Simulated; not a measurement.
**Field-gradient calculation of Bi**

- system: Bi (P-1, 2 atoms in the cell)
- method: DFT, PBEsol, PAW with the program's default frozen-core files, scalar-relativistic, no spin polarisation

The structure derives from an entry of the Crystallography Open Database. It belongs to a series of runs on one base structure; here: equal xy, yz and zx shear strains of -2 %, PAW files. Figures and captions count atoms from 1; the log counts them from 0 in places.

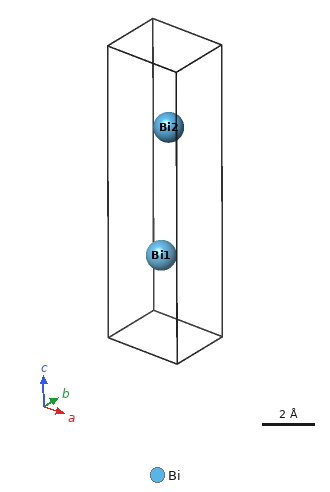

The structure as given in the input (ball-and-stick view of the cell of the calculation, seen slightly off an axis; atoms are numbered from 1 in the order of the input).

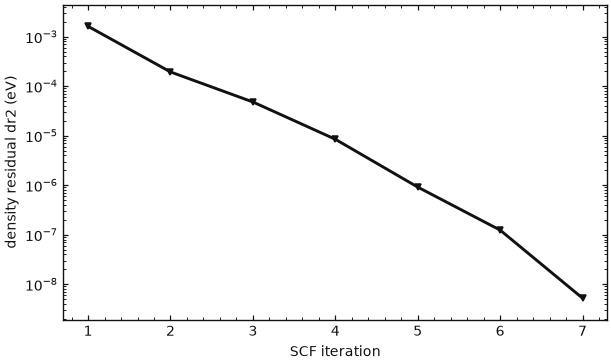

Convergence of the self-consistent field: density residual dr2 against the SCF iteration. The residual falls at every step.

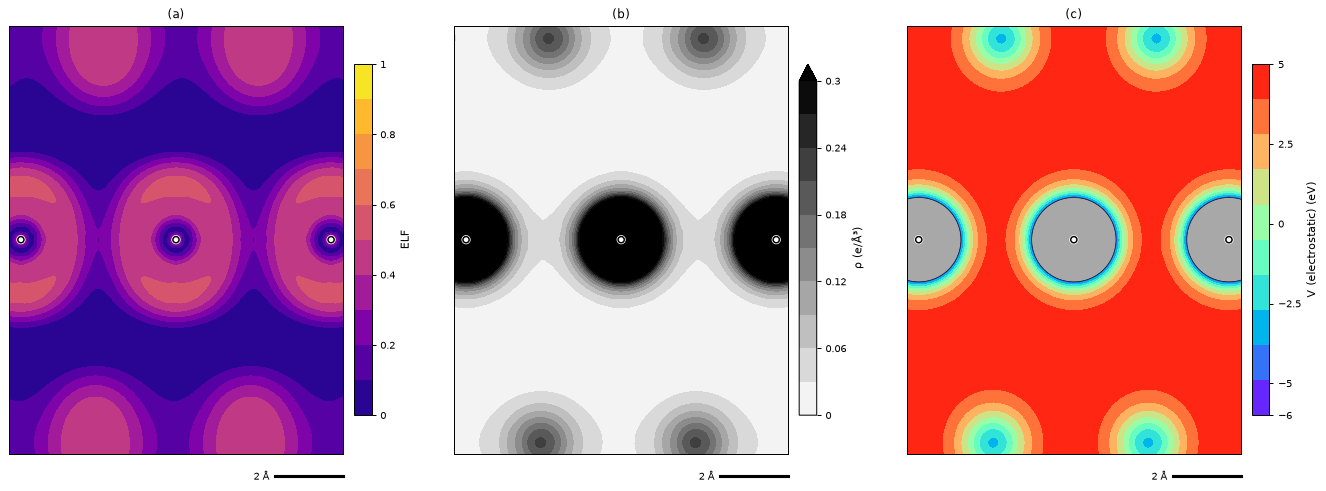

(a) electron localisation function; (b) valence charge density (pseudo); (c) electrostatic potential energy of an electron on the (100) plane of the conventional cell. Circles mark the nuclei in the plane (Bi). Grey discs, where drawn, cover atomic cores. The density dies away to nearly zero in the voids. The strong features right at Bi lie inside the PAW spheres (semicore, d or f shells) and say nothing about bonding. Outside the cores the potential energy rises away from the atoms and is highest about 3.4 Å from the nearest atoms; outside the discs it spans about 10 eV, and its zero is arbitrary. In a PAW calculation such maps are meaningful between the atoms, not at the nuclei.

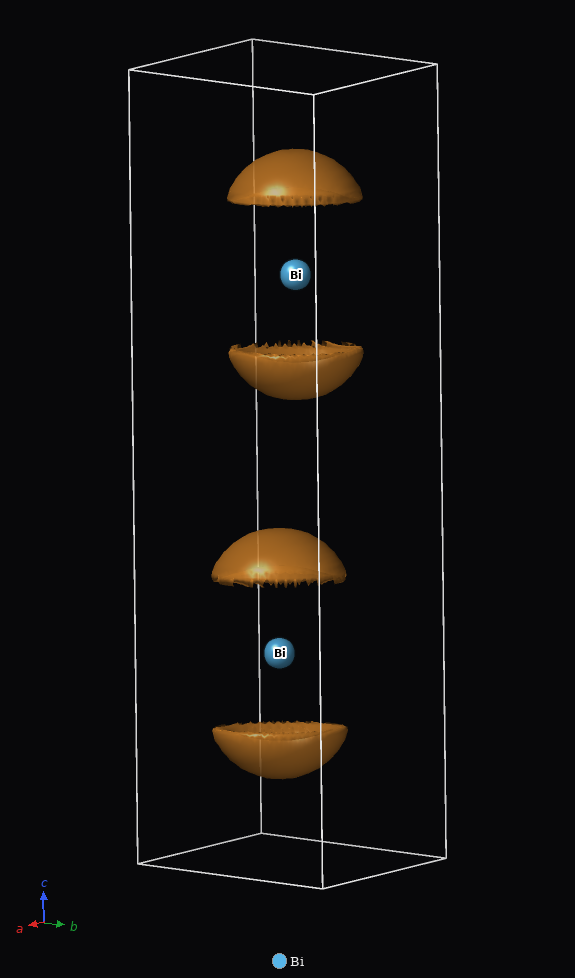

Isosurface of the electron localisation function at 0.5 (orange), seen slightly off an axis. Core shells and regions of very low density are left out. Sticks mark near contacts. The outline is the cell set on symmetry axes.

The input that produced these results follows, with the program's output.

## Input file
```yaml
crystal:
  lattice:
    - [4.5390002997, -0.045390003, -0.045390003]
    - [-2.3088090456, 3.9535845689, -0.0166138942]
    - [-0.11829, -0.11829, 11.829]
  atoms:
    - { symbol: Bi, position: [0.3333333333, 0.6666666667, 0.25] }
    - { symbol: Bi, position: [0.6666666667, 0.3333333333, 0.75] }
kpoints:
  mp_grid: { grid: [9, 9, 3] }
scf:
  occupations: { method: fermi_dirac, width: 0.08 }
hamiltonian:
  xc: pbesol
  pseudopotentials: { kind: paw }
output:
  forces: true
  stress: true
  eigenvalues: true
  efg: { contact_densities: true }
  write_density: true
  write_potential: true
  elf: true
  volumetric_format: npy
```

Launch command:
```bash
dft run input.yaml --threads 1 --pin off --max-ram 3072MiB --backend cpu --events-out ev --progress --plain --runs-dir out
```

## Log
```
Bi: output.efg is read without spin–orbit coupling, which moves field gradients at and beside such atoms by some per cent and up to a factor of two; PAW files take it under magnetization.noncollinear and magnetization.spin_orbit
Engine: dft, x86_64-unknown-linux-gnu
Pseudopotentials: kind: paw
Pseudopotential: Bi, paw, valence charge 15, recommended cutoff 420 eV (normal), Bi.paw
Functional definition: PBEsol
  exchange = pbesol_x
  correlation = pbesol_c
Crystal: 2 atoms, lattice volume = 210.993 Å³
Basis set: ecut = 420 eV, 4135 PW (Γ), exchange–correlation on 64×64×160 points (8 copies of the dense FFT grid, shifted against one another)
Bands: 19, of which v1, the nominal top of the filled ones, is band 15 counted from 1 (14 counted from 0)
Symmetry: 2 space group operations
Space group: P-1 (ITA 2), of the structure as read, at distance tolerance 6.0e-5 Å
k-points: 122 of 243
Non-local potential: Bi, projectors of the file, l = 0: 2, l = 1: 2, l = 2: 2, l = 3: 2
PAW form: soft (Blöchl's): semilocal exchange-correlation on the pseudo side does not see the compensation charge
PAW frozen core: Bi, regenerated for the run's functional, and the local potential with it (the file was generated under x = pbe(κ = 0.804, μ = 0.2195149727645171), c = pbe(β = 0.06672455060314922))
PAW one-centre angular grid: Bi, 590 points (default); XC on 64 Gauss nodes
Initial density: superposition of atomic densities (neutral atoms: chi_scale 0, normalization atom), corrected by the library's trained network
Initial wavefunctions: pseudopotential atomic-orbital guess
Functional: x = pbesol(κ = 0.804, μ = 0.12345679012345678), c = pbesol(β = 0.046)
SCF iter   1: F=—  HF=-24478.837860 eV  |F-HF|=—  |Δ(HF+E_count)|=         —  Δρ=8.85e-4  dr2=1.62e-3  ethr=1.77e-3  ⟨swp⟩=6.6  Hψ=12963  notcnv=0
preconditioner: auto → LDOS  [metal: Δε(μ)=0.006 eV  Ē_g=2.190 eV  σ=0.080 eV  W_gap=0.02  n_scr=36 (ndim 8)  ℏωp=6.3 eV  f_vac=0.317  D(μ)=7.33/eV (n_scr^D=50)  β→1.0]
SCF iter   2: F=—  HF=-24478.840636 eV  |F-HF|=—  |Δ(HF+E_count)|=   2.78e-3  Δρ=3.02e-4  dr2=1.94e-4  ethr=5.39e-6  ⟨swp⟩=2.1  Hψ=5597  notcnv=0
SCF iter   3: F=—  HF=-24478.840834 eV  |F-HF|=—  |Δ(HF+E_count)|=   1.98e-4  Δρ=1.33e-4  dr2=4.80e-5  ethr=6.48e-7  ⟨swp⟩=2.0  Hψ=4242  notcnv=0
SCF iter   4: F=—  HF=-24478.840885 eV  |F-HF|=—  |Δ(HF+E_count)|=   5.08e-5  Δρ=5.18e-5  dr2=8.48e-6  ethr=1.60e-7  ⟨swp⟩=2.4  Hψ=4441  notcnv=0
SCF iter   5: F=—  HF=-24478.840889 eV  |F-HF|=—  |Δ(HF+E_count)|=   4.29e-6  Δρ=1.73e-5  dr2=9.17e-7  ethr=2.83e-8  ⟨swp⟩=2.0  Hψ=2757  notcnv=0
SCF iter   6: F=—  HF=-24478.840890 eV  |F-HF|=—  |Δ(HF+E_count)|=   5.02e-7  Δρ=5.35e-6  dr2=1.24e-7  ethr=3.06e-9  ⟨swp⟩=2.0  Hψ=4227  notcnv=0
SCF iter   7: F=-24478.840890 eV  HF=-24478.840890 eV  |F-HF|=6.95e-10  |Δ(HF+E_count)|=   1.54e-9  Δρ=1.29e-6  dr2=5.23e-9  ethr=3.33e-10  ⟨swp⟩=12.5  Hψ=18326  notcnv=0
SCF 1 converged in 7 iterations: F = -24478.840890 eV  dr2 = 5.23e-9
  greatest PAW one-centre occupation: 0.988 electrons in one spin orbital (limit 2), on the Bi atom at site 1 (counted from 0), in its partial waves of l = 2
SCF converged after 7 iterations
Free energy (F): -24478.840890 eV
Harris-Foulkes:  -24478.840890 eV  (|F-HF|=6.95e-10)
Internal energy: -24478.687048 eV  (E = F + TS)
E sigma→0 (E₀):  -24478.763969 eV
Entropy (-TS):   -0.153842 eV (-76.921 meV/atom)
Fermi energy:    -0.011076 eV
--- Per-component energies (eV) ---
  E_band       = -499.828768
  E_kinetic    = 595.831626
  E_local      = -4639.902051  (includes V_loc(G=0)·N_el)
  E_nonlocal   = 1123.320990
  E_hartree    = 1636.408320
  E_xc         = -292.050738
  E_vxc        = -276.864756  (∫ρ·V_xc dr)
  E_paw        = -21019.034206  (= ΣΔE_a)
  E_vpaw       = -575.034532  (= ΣTr[D̂ρ^β])
  E_aug_tail   = -0.000925  (compensation charges beyond the density's cutoff)
  E_ewald      = -1883.439566
  E_core_change = 0.179504  (= ΣΔE_core)
  E_smearing   = -0.153842  (= −TS)
  E_closure    = 0.000000  (closes the sum)
  Σ components = -24478.840890   (vs F -24478.840890, Δ=0.00e0)
--- Forces (eV/Å), atoms counted from 1 ---
  atom   1  Bi    -0.00122783     0.00001999    -0.00029828
  atom   2  Bi     0.00122783    -0.00001999     0.00029828
  max |Σ_I F_I| component: 0.00e0 eV/Å
--- Stress (GPa, compression-positive) ---
       -4.977062      -0.080552       0.042200
       -0.080552      -4.985454       0.042302
        0.042200       0.042302      -0.365105
  P = ⅓ Tr σ = -3.4425 GPa (-34.425 kbar)
--- PAW observables at the nuclei: V_zz in 10²¹ V/m², potentials from the cell's mean, atoms counted from 1 ---
  atom   1  Bi V_zz =   -22.563129   η = 0.1006   by run symmetry: allowed
            electrostatic potential = -17818.364454 V   contact ρ = 17883957.402213 e/Å³
  atom   2  Bi V_zz =   -22.563129   η = 0.1006   by run symmetry: allowed
            electrostatic potential = -17818.364454 V   contact ρ = 17883957.402213 e/Å³
--- Band table (eV; the first three rows and the last of 122) ---
  k-point 0: bands = ["-22.7953", "-22.7953", "-22.7945", "-22.7945", "-22.7841", "-22.7841", "-22.7810", "-22.7810", "-22.7803", "-22.7803", "-10.3372", "-10.3267", "-0.8462", "-0.3444", "1.3579", "1.3697", "1.4400", "1.4513", "3.0102"]
  k-point 1: bands = ["-22.7953", "-22.7953", "-22.7945", "-22.7945", "-22.7841", "-22.7841", "-22.7810", "-22.7810", "-22.7803", "-22.7803", "-10.3346", "-10.3293", "-0.7398", "-0.4928", "1.3608", "1.3669", "1.4427", "1.4486", "3.3700"]
  k-point 2: bands = ["-22.7949", "-22.7949", "-22.7940", "-22.7940", "-22.7842", "-22.7842", "-22.7806", "-22.7805", "-22.7805", "-22.7805", "-10.3013", "-10.2914", "-0.7676", "-0.2827", "0.8212", "0.8520", "1.3013", "1.3181", "3.3738"]
  k-point 121: bands = ["-22.7949", "-22.7949", "-22.7885", "-22.7885", "-22.7851", "-22.7851", "-22.7822", "-22.7822", "-22.7767", "-22.7767", "-10.0262", "-10.0234", "-1.1280", "-1.1087", "-0.0037", "0.1417", "0.4292", "0.4446", "4.8418"]
```

## File rho_z.tsv
```
# z_ang	rho[e/angstrom^3]
# format = dft-planar-average/11
# lattice	4.539000300	-0.045390003	-0.045390003
# lattice	-2.308809046	3.953584569	-0.016613894
# lattice	-0.118290000	-0.118290000	11.829000000
# sites	2
# site	83	-0.055778431	2.591020545	2.931044070
# site	83	2.167679685	1.198884021	8.835952033
0.000000	2.231017e-3
0.147877	2.356447e-3
0.295755	2.688689e-3
0.443632	3.334325e-3
0.591509	4.311663e-3
0.739386	5.808646e-3
0.887264	7.927679e-3
1.035141	1.099550e-2
1.183018	1.528606e-2
1.330896	2.142197e-2
1.478773	3.001953e-2
1.626650	4.233141e-2
1.774527	6.004383e-2
1.922405	8.643595e-2
2.070282	1.260353e-1
2.218159	1.944627e-1
2.366037	3.009588e-1
2.513914	4.269052e-1
2.661791	5.441731e-1
2.809668	6.277968e-1
2.957546	6.585776e-1
3.105423	6.277971e-1
3.253300	5.441739e-1
3.401178	4.269066e-1
3.549055	3.009607e-1
3.696932	1.944649e-1
3.844809	1.260373e-1
3.992687	8.643751e-2
4.140564	6.004483e-2
4.288441	4.233184e-2
4.436319	3.001943e-2
4.584196	2.142144e-2
4.732073	1.528520e-2
4.879950	1.099436e-2
5.027828	7.926324e-3
5.175705	5.807146e-3
5.323582	4.310082e-3
5.471460	3.332684e-3
5.619337	2.686970e-3
5.767214	2.354648e-3
5.915091	2.229183e-3
6.062969	2.354648e-3
6.210846	2.686970e-3
6.358723	3.332684e-3
6.506601	4.310082e-3
6.654478	5.807146e-3
6.802355	7.926324e-3
6.950232	1.099436e-2
7.098110	1.528520e-2
7.245987	2.142144e-2
7.393864	3.001943e-2
7.541742	4.233184e-2
7.689619	6.004483e-2
7.837496	8.643751e-2
7.985373	1.260373e-1
8.133251	1.944649e-1
8.281128	3.009607e-1
8.429005	4.269066e-1
8.576883	5.441739e-1
8.724760	6.277971e-1
8.872637	6.585776e-1
9.020514	6.277968e-1
9.168392	5.441731e-1
9.316269	4.269052e-1
9.464146	3.009588e-1
9.612024	1.944627e-1
9.759901	1.260353e-1
9.907778	8.643595e-2
10.055655	6.004383e-2
10.203533	4.233141e-2
10.351410	3.001953e-2
10.499287	2.142197e-2
10.647165	1.528606e-2
10.795042	1.099550e-2
10.942919	7.927679e-3
11.090796	5.808646e-3
11.238674	4.311663e-3
11.386551	3.334325e-3
11.534428	2.688689e-3
11.682306	2.356447e-3
```

## File v_z.tsv
```
# z_ang	v_es[eV]	v_tot[eV]
# format = dft-planar-average/11
# xc	pbesol
# density_cutoff_ev	1680
# datasets	Bi=:simpson_from_first_knot:soft:shift=-1419528
# lattice	4.539000300	-0.045390003	-0.045390003
# lattice	-2.308809046	3.953584569	-0.016613894
# lattice	-0.118290000	-0.118290000	11.829000000
# sites	2
# site	83	-0.055778431	2.591020545	2.931044070
# site	83	2.167679685	1.198884021	8.835952033
0.000000	4.854482e0	2.439802e0
0.147877	4.849900e0	2.488854e0
0.295755	4.836196e0	2.595788e0
0.443632	4.811490e0	2.501292e0
0.591509	4.773773e0	2.205664e0
0.739386	4.718540e0	1.820531e0
0.887264	4.640459e0	1.380121e0
1.035141	4.530367e0	8.882910e-1
1.183018	4.376804e0	3.188441e-1
1.330896	4.161726e0	-3.343862e-1
1.478773	3.861697e0	-1.098299e0
1.626650	3.441058e0	-1.996177e0
1.774527	2.852596e0	-3.093333e0
1.922405	2.018040e0	-4.473018e0
2.070282	8.246685e-1	-6.263485e0
2.218159	-8.866073e-1	-8.601032e0
2.366037	-3.109642e0	-1.142104e1
2.513914	-5.451406e0	-1.425434e1
2.661791	-7.409442e0	-1.658180e1
2.809668	-8.656040e0	-1.805779e1
2.957546	-9.076210e0	-1.856216e1
3.105423	-8.656047e0	-1.805781e1
3.253300	-7.409456e0	-1.658184e1
3.401178	-5.451431e0	-1.425439e1
3.549055	-3.109683e0	-1.142112e1
3.696932	-8.866715e-1	-8.601148e0
3.844809	8.245721e-1	-6.263641e0
3.992687	2.017904e0	-4.473213e0
4.140564	2.852414e0	-3.093581e0
4.288441	3.440825e0	-1.996466e0
4.436319	3.861413e0	-1.098625e0
4.584196	4.161390e0	-3.347312e-1
4.732073	4.376418e0	3.184567e-1
4.879950	4.529936e0	8.879244e-1
5.027828	4.639987e0	1.379846e0
5.175705	4.718031e0	1.820487e0
5.323582	4.773234e0	2.205538e0
5.471460	4.810927e0	2.500060e0
5.619337	4.835616e0	2.593374e0
5.767214	4.849309e0	2.489216e0
5.915091	4.853887e0	2.443791e0
6.062969	4.849309e0	2.489216e0
6.210846	4.835616e0	2.593374e0
6.358723	4.810927e0	2.500060e0
6.506601	4.773234e0	2.205538e0
6.654478	4.718031e0	1.820487e0
6.802355	4.639987e0	1.379846e0
6.950232	4.529936e0	8.879244e-1
7.098110	4.376418e0	3.184567e-1
7.245987	4.161390e0	-3.347312e-1
7.393864	3.861413e0	-1.098625e0
7.541742	3.440825e0	-1.996466e0
7.689619	2.852414e0	-3.093581e0
7.837496	2.017904e0	-4.473213e0
7.985373	8.245721e-1	-6.263641e0
8.133251	-8.866715e-1	-8.601148e0
8.281128	-3.109683e0	-1.142112e1
8.429005	-5.451431e0	-1.425439e1
8.576883	-7.409456e0	-1.658184e1
8.724760	-8.656047e0	-1.805781e1
8.872637	-9.076210e0	-1.856216e1
9.020514	-8.656040e0	-1.805779e1
9.168392	-7.409442e0	-1.658180e1
9.316269	-5.451406e0	-1.425434e1
9.464146	-3.109642e0	-1.142104e1
9.612024	-8.866073e-1	-8.601032e0
9.759901	8.246685e-1	-6.263485e0
9.907778	2.018040e0	-4.473018e0
10.055655	2.852596e0	-3.093333e0
10.203533	3.441058e0	-1.996177e0
10.351410	3.861697e0	-1.098299e0
10.499287	4.161726e0	-3.343862e-1
10.647165	4.376804e0	3.188441e-1
10.795042	4.530367e0	8.882910e-1
10.942919	4.640459e0	1.380121e0
11.090796	4.718540e0	1.820531e0
11.238674	4.773773e0	2.205664e0
11.386551	4.811490e0	2.501292e0
11.534428	4.836196e0	2.595788e0
11.682306	4.849900e0	2.488854e0
```

## Summary

```tsv
quantity	value
outcome	converged
space group (tolerance 0.01 Å)	P-1 (2)
electrons treated	30
free energy	−24478.8409 eV
Fermi energy	−0.011 eV
pressure	−3.44 GPa
field gradient V_zz (10²¹ V/m²)	Bi −22.56, Bi −22.56
largest force (length of the vector)	0.001 eV/Å
hardware	1 thread of Intel Xeon (Sapphire Rapids), 64 GiB of memory available, shared host
wall time	29 s
peak memory	0.74 GiB
```

The program warns: the field gradients leave out spin–orbit coupling. Spin–orbit coupling is left out, which matters for Bi.
